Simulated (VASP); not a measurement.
# Optical-spectrum calculation, with input and output: Mn (part 2 of 4)

The same run, continued: Mn (P-1, 2 atoms in the cell); Kohn-Sham DFT of a periodic cell, PBE with ULG, VASP PAW PBE potentials, recommended, spin-polarised (VASP 6.6.1); cutoff 520 eV, 4×4×2 k-mesh, methfessel-paxton of 0.1 eV, collinear spins. The structure derives from a Materials Project entry. The settings are looser than a standard set-up, so the numbers are not reference values.

Geometry of the input (Å; fractional positions):
```
2.4836  0.0000  0.0000
-1.2418  2.1509  0.0000
0.0000  0.0000  4.0262
Mn 0.3494  0.6766  0.2457
Mn 0.6848  0.3661  0.7408
```

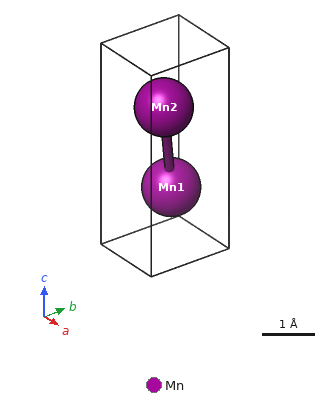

**Figure 1.** The structure as given in the input (ball-and-stick view of the cell of the calculation, seen slightly off an axis; atoms are numbered from 1 in the order of the input).

Parts of OUTCAR, continued:
```
 k-point     5 :       0.5000    0.0000    0.0000
  band No.  band energies     occupation
      1     -37.9210      1.00000
      2     -37.7226      1.00000
      3     -37.4999      1.00000
      4     -37.3913      1.00000
      5     -36.9475      1.00000
      6     -36.8521      1.00000
      7       6.3460      1.00000
      8       6.5584      1.00000
      9       6.7357      1.00000
     10       9.0492      1.00000
     11       9.2715      1.00000
     12       9.5343      1.00000
     13      10.0245      1.00000
     14      12.1360     -0.00000
     15      12.4774      0.00000
     16      12.6016      0.00000
     17      14.0320      0.00000
     18      16.0921      0.00000
     19      21.8926      0.00000
     20      22.5987      0.00000
     21      24.9429      0.00000
     22      26.3099      0.00000
     23      26.6943      0.00000
     24      32.1306      0.00000
     25      34.7250      0.00000

 [... the levels of 14 k-points are left out ...]

 k-point    20 :       0.5000    0.2500    0.5000
  band No.  band energies     occupation
      1     -37.8439      1.00000
      2     -37.7934      1.00000
      3     -37.6085      1.00000
      4     -37.2197      1.00000
      5     -37.0536      1.00000
      6     -36.8179      1.00000
      7       6.7447      1.00000
      8       7.0133      1.00000
      9       8.1757      1.00000
     10       8.2718      1.00000
     11       8.8777      1.00000
     12       8.9745      1.00000
     13      10.2201      1.02615
     14      10.6088     -0.00217
     15      12.3589     -0.00000
     16      12.3900      0.00000
     17      15.0257      0.00000
     18      15.0846      0.00000
     19      22.8344      0.00000
     20      22.8784      0.00000
     21      24.2145      0.00000
     22      24.2661      0.00000
     23      31.3055      0.00000
     24      31.4626      0.00000
     25      37.5298      0.00000
 Fermi energy:        10.3734464490

 spin component 2

 k-point     1 :       0.0000    0.0000    0.0000
  band No.  band energies     occupation
      1     -37.9389      1.00000
      2     -37.3636      1.00000
      3     -37.3553      1.00000
      4     -36.8260      1.00000
      5     -36.8250      1.00000
      6     -36.7993      1.00000
      7       2.1908      1.00000
      8       5.9952      1.00000
      9       9.4037      1.00000
     10       9.4223      1.00000
     11       9.4937      1.00000
     12      10.0012      1.00000
     13      10.0369      1.00001
     14      10.3236      0.86909
     15      10.5127     -0.03205
     16      11.0967     -0.00000
     17      12.1003     -0.00000
     18      12.3007     -0.00000
     19      19.6763      0.00000
     20      31.0937      0.00000
     21      34.3519      0.00000
     22      34.4071      0.00000
     23      36.7178      0.00000
     24      36.8967      0.00000
     25      37.8788      0.00000

 k-point     2 :       0.2500    0.0000    0.0000
  band No.  band energies     occupation
      1     -37.8354      1.00000
      2     -37.6424      1.00000
      3     -37.4300      1.00000
      4     -37.1145      1.00000
      5     -36.8883      1.00000
      6     -36.8217      1.00000
      7       4.2843      1.00000
      8       6.9858      1.00000
      9       7.9552      1.00000
     10       8.4061      1.00000
     11       9.4435      1.00000
     12       9.7719      1.00000
     13      10.0592      1.00004
     14      10.6718     -0.00010
     15      10.7816     -0.00000
     16      11.1687     -0.00000
     17      12.3919      0.00000
     18      16.8615      0.00000
     19      19.7300      0.00000
     20      24.9842      0.00000
     21      29.8553      0.00000
     22      30.9908      0.00000
     23      31.6725      0.00000
     24      34.1997      0.00000
     25      36.7289      0.00000

 k-point     3 :       0.0000    0.2500    0.0000
  band No.  band energies     occupation
      1     -37.8399      1.00000
      2     -37.6471      1.00000
      3     -37.4261      1.00000
      4     -37.1137      1.00000
      5     -36.8879      1.00000
      6     -36.8169      1.00000
      7       4.2795      1.00000
      8       6.9423      1.00000
      9       7.8765      1.00000
     10       8.4400      1.00000
     11       9.4983      1.00000
     12       9.7234      1.00000
     13      10.2000      1.01705
     14      10.6713     -0.00010
     15      10.7422     -0.00000
     16      11.1666     -0.00000
     17      12.4522      0.00000
     18      16.7783      0.00000
     19      19.7163      0.00000
     20      25.0064      0.00000
     21      29.8410      0.00000
     22      31.0671      0.00000
     23      31.6165      0.00000
     24      34.0841      0.00000
     25      36.8527      0.00000

 k-point     4 :      -0.2500    0.2500    0.0000
  band No.  band energies     occupation
      1     -37.8323      1.00000
      2     -37.6385      1.00000
      3     -37.4336      1.00000
      4     -37.1162      1.00000
      5     -36.8872      1.00000
      6     -36.8250      1.00000
      7       4.2875      1.00000
      8       7.0123      1.00000
      9       8.0163      1.00000
     10       8.3791      1.00000
     11       9.4173      1.00000
     12       9.8052      1.00000
     13       9.9469      1.00000
     14      10.6686     -0.00012
     15      10.8149     -0.00000
     16      11.1653     -0.00000
     17      12.3631     -0.00000
     18      16.9177      0.00000
     19      19.7396      0.00000
     20      24.9646      0.00000
     21      29.8463      0.00000
     22      30.9297      0.00000
     23      31.7210      0.00000
     24      34.2683      0.00000
     25      36.6689      0.00000

 k-point     5 :       0.5000    0.0000    0.0000
  band No.  band energies     occupation
      1     -37.9210      1.00000
      2     -37.7234      1.00000
      3     -37.4999      1.00000
      4     -37.3940      1.00000
      5     -36.9502      1.00000
      6     -36.8524      1.00000
      7       6.3460      1.00000
      8       6.5571      1.00000
      9       6.7352      1.00000
     10       9.0489      1.00000
     11       9.2707      1.00000
     12       9.5335      1.00000
     13      10.0239      1.00000
     14      12.1361     -0.00000
     15      12.4763      0.00000
     16      12.5988      0.00000
     17      14.0314      0.00000
     18      16.0916      0.00000
     19      21.8924      0.00000
     20      22.5982      0.00000
     21      24.9426      0.00000
     22      26.3096      0.00000
     23      26.6937      0.00000
     24      32.1308      0.00000
     25      34.7248      0.00000

 [... the levels of 14 k-points are left out ...]

 k-point    20 :       0.5000    0.2500    0.5000
  band No.  band energies     occupation
      1     -37.8441      1.00000
      2     -37.7945      1.00000
      3     -37.6081      1.00000
      4     -37.2223      1.00000
      5     -37.0562      1.00000
      6     -36.8182      1.00000
      7       6.7441      1.00000
      8       7.0127      1.00000
      9       8.1757      1.00000
     10       8.2703      1.00000
     11       8.8778      1.00000
     12       8.9733      1.00000
     13      10.2189      1.02560
     14      10.6081     -0.00224
     15      12.3583     -0.00000
     16      12.3891      0.00000
     17      15.0259      0.00000
     18      15.0830      0.00000
     19      22.8347      0.00000
     20      22.8770      0.00000
     21      24.2143      0.00000
     22      24.2655      0.00000
     23      31.3050      0.00000
     24      31.4625      0.00000
     25      37.5294      0.00000
 [bands above 25 left out]

------------------------ aborting loop because EDIFF is reached ----------------------------------------

  ULGs method for vdW energy calculation

  Number of pair interactions contributing to vdW energy:   72982

  Edisp (eV):   -0.01424

  FORCE on cell =-STRESS in cart. coord.  units (eV):
  Direction    XX          YY          ZZ          XY          YZ          ZX
  --------------------------------------------------------------------------------------
  -------------------------------------------------------------------------------------
  Total       0.57714     0.47083    -0.55102    -0.01025    -0.02476     0.01062
  in kB      42.99175    35.07278   -41.04604    -0.76331    -1.84428     0.79088
  external pressure =       12.34 kB  Pullay stress =        0.00 kB

 VOLUME and BASIS-vectors are now :
 -----------------------------------------------------------------------------
  energy-cutoff  :      520.00
  volume of cell :       21.51
      direct lattice vectors                 reciprocal lattice vectors
     2.483645770  0.000000000  0.000000000     0.402633907  0.232460795  0.000000000
    -1.241822885  2.150900331  0.000000000     0.000000000  0.464921589  0.000000000
     0.000000000  0.000000000  4.026195000     0.000000000  0.000000000  0.248373464

 POSITION                                       TOTAL-FORCE (eV/Angst)
 -----------------------------------------------------------------------------------
      0.02742      1.45534      0.98913        -0.072374      0.157959      0.130402
      1.24620      0.78734      2.98254         0.072374     -0.157959     -0.130402
 -----------------------------------------------------------------------------------
    total drift:                                0.000102     -0.000255      0.000633

  FREE ENERGIE OF THE ION-ELECTRON SYSTEM (eV)
  ---------------------------------------------------
  free  energy   TOTEN  =       -17.8664677274 eV

  energy  without entropy=      -17.8664325259  energy(sigma->0) =      -17.86645599

 electrical conductivity sigma (Mega S m-1) (frequency dependency in vasprun.xml)
  --------------------------------------------------------------------------------------
       0.110       0.010       0.000
       0.010       0.127      -0.001
       0.000      -0.001       0.000

  frequency dependent IMAGINARY DIELECTRIC FUNCTION (independent particle, no local field effects) density-density
     E(ev)      X         Y         Z        XY        YZ        ZX
  --------------------------------------------------------------------------------------------------------------
     0.00000    -0.00000    -0.00000    -0.00000     0.00000     0.00000     0.00000
     1.16645    71.52955   116.00779    11.82089    -3.85528    -2.08728     1.30700
     2.33291    79.03465   109.60712    22.02971    -0.73932     0.33843     0.06932
     3.49936    29.85616    26.78776    59.13853    -0.56429    -0.14165     0.15830
     4.66581     5.90695     6.14650    10.18945     0.03065     0.03590    -0.00751
     5.83227     1.85647     1.86915     0.40420     0.05562     0.06058    -0.02352
     6.99872    26.59165    22.84950     0.05108     0.00129    -0.00476     0.01011
     8.16517    -0.08458     0.18974     1.11970     0.04088    -0.00768     0.00184
     9.33163     0.00951     0.00269    -0.01226    -0.00959    -0.00573    -0.00105
    10.49808    -0.01082    -0.01422    -0.00559     0.00987     0.00235     0.00049
    11.66453     0.00304     0.00000     5.77077     0.00369    -0.04298     0.03246
    12.83099     1.80289     2.92685     0.62632     0.09207    -0.03714    -0.00987
    13.99744     0.76863     0.97206     1.94273    -0.22027     0.00172     0.00299
    15.16389     1.60745     2.03613     0.72546    -0.00687     0.01534     0.03247
    16.33035     0.59065     0.59130    -0.01678    -0.09325     0.01907    -0.01176
    17.49680     2.80434     3.18969     0.74788     0.00416     0.01639     0.01664
    18.66325     0.71501     0.45699     0.17928    -0.00415     0.00380    -0.00172
    19.82971     1.62705     0.73442     0.23975     0.03427    -0.09594    -0.02378
    20.99616     3.33096     1.07393     0.11025     0.00650    -0.00451    -0.00316
    22.16261     0.18347     1.29351     5.74682     0.04822     0.00896     0.00947
    23.32907     1.86197     0.64647     0.05247    -0.00318     0.00205     0.00101
    24.49552     1.93212     4.00909     0.78195     0.13409     0.01709    -0.00436
    25.66197     0.67421     0.55313     0.99951    -0.03573     0.06086     0.01158
    26.82843     0.00494    -0.00143     0.08455    -0.00669     0.00026    -0.00375
    27.99488     0.40025     0.36957     0.92047    -0.01298     0.01748    -0.00058
    29.16133     0.24588     0.41786     0.48463     0.01011     0.00878     0.00550
    30.32779     0.09395     0.03651     0.59773    -0.02857     0.01673    -0.00842
    31.49424     0.84062     0.52807     0.30828     0.02364     0.02442     0.00955
    32.66069     0.55903     0.30456     0.18337     0.09669     0.00304     0.00434
    33.82715     0.17652     0.22851     0.00807    -0.00703    -0.00180     0.00051
    34.99360     0.82388     0.50653     0.47521    -0.02712    -0.00504    -0.01628
    36.16005     0.24551     0.22246     0.53811     0.02298     0.02796    -0.00399
    37.32651     0.24723     0.11166     0.24641    -0.02151    -0.01765     0.00002
    38.49296     0.00361     0.02093     0.19277     0.00205     0.01779    -0.00033
    39.65941     0.07100     0.24406     0.01388    -0.00308     0.00026    -0.00046
    40.82586     0.05751     0.28404     0.23146     0.05188    -0.00206    -0.00098
    41.99232     0.02415     0.01372     0.08571     0.00720     0.00750    -0.00172
    43.15877     0.11605     0.12480     0.08636     0.00021    -0.00937     0.00563
    44.32522     0.01392     0.01830     0.03444    -0.00020     0.00638    -0.00162
    45.49168     0.13634     0.08181     0.03245    -0.00476    -0.00266     0.01134
    46.65813     0.06422     0.08730    -0.00103     0.00502     0.00052    -0.00024
    47.82458     1.16205     1.95514     0.78110     0.08733    -0.00554    -0.00221
    48.99104     1.13128     1.24450     2.72383     0.01066     0.00007    -0.00123
    50.15749     2.71481     3.15216     3.35512    -0.00685     0.00645    -0.00606
    51.32394     0.88951     0.73270     0.23666    -0.01113    -0.00616     0.00920
    52.49040     0.07942     0.12337     0.04346     0.00558    -0.01518     0.00640
    53.65685     0.07015     0.21799     0.00499     0.00455     0.00033    -0.00041
    54.82330     0.07512     0.01791    -0.00102    -0.00862     0.00008    -0.00002
    55.98976    -0.00000    -0.00000    -0.00000     0.00001    -0.00001    -0.00000
    57.15621     0.03002     0.02865     0.01518     0.00014     0.00073     0.00071
    58.32266     0.35944     0.35060     0.11693     0.02208     0.02301    -0.00954
    59.48912    -0.00026     0.00097     0.06891    -0.00060    -0.00162    -0.00193
    60.65557     0.26930     0.34312     0.24450    -0.00244    -0.00177     0.00122
    61.82202     0.19197     0.22376     0.08756     0.00695    -0.00209     0.00026
    62.98848    -0.00002     0.00265     0.00285     0.00031     0.00041    -0.00019
    64.15493     0.02885     0.01252     0.07700     0.00564     0.00104    -0.00157
    65.32138     0.00913     0.00611     0.10493    -0.00017     0.00050    -0.00022
    66.48784     0.00776     0.00809     0.02725    -0.00005    -0.00059     0.00023
    67.65429     0.00909     0.02740     0.17984     0.00217     0.00050    -0.00035
    68.82074     0.00739     0.00315     0.00359    -0.00047    -0.00011     0.00010
    69.98720     0.00495     0.00632     0.00600    -0.00024    -0.00008     0.00004
    71.15365     0.06117     0.01859     0.00102     0.00070     0.00063    -0.00015
    72.32010     0.06264     0.08780     0.00325     0.00272     0.00055     0.00020
    73.48656     0.00523     0.01773     0.05045     0.00198    -0.00029     0.00016
    74.65301     0.00397     0.00366     0.09046     0.00095    -0.00028     0.00022
    75.81946     0.02906     0.08155     0.10365     0.00327    -0.00373    -0.00010
    76.98592     0.09618     0.09775     0.08747     0.00278    -0.00149     0.00201
    78.15237     0.00174     0.00076    -0.01022    -0.00012    -0.00037     0.00022
    79.31882     3.31350     3.00232     6.72000    -0.02572    -0.00556     0.00343
    80.48528     0.07286     0.03934     0.12831    -0.00146     0.00005    -0.00007
    81.65173     0.00478     0.00698     0.01400     0.00027     0.00036    -0.00032
    82.81818     0.00275     0.00744     0.00075     0.00063     0.00004    -0.00001
    83.98464     0.00045     0.00053     0.00074     0.00001     0.00001    -0.00000
    85.15109     0.00079     0.00015     0.00022    -0.00004     0.00001    -0.00000
    86.31754     0.00061     0.00047     0.00068     0.00001     0.00001     0.00000
```

Launch command: `mpirun -np 1 vasp_std > vasp.out`.
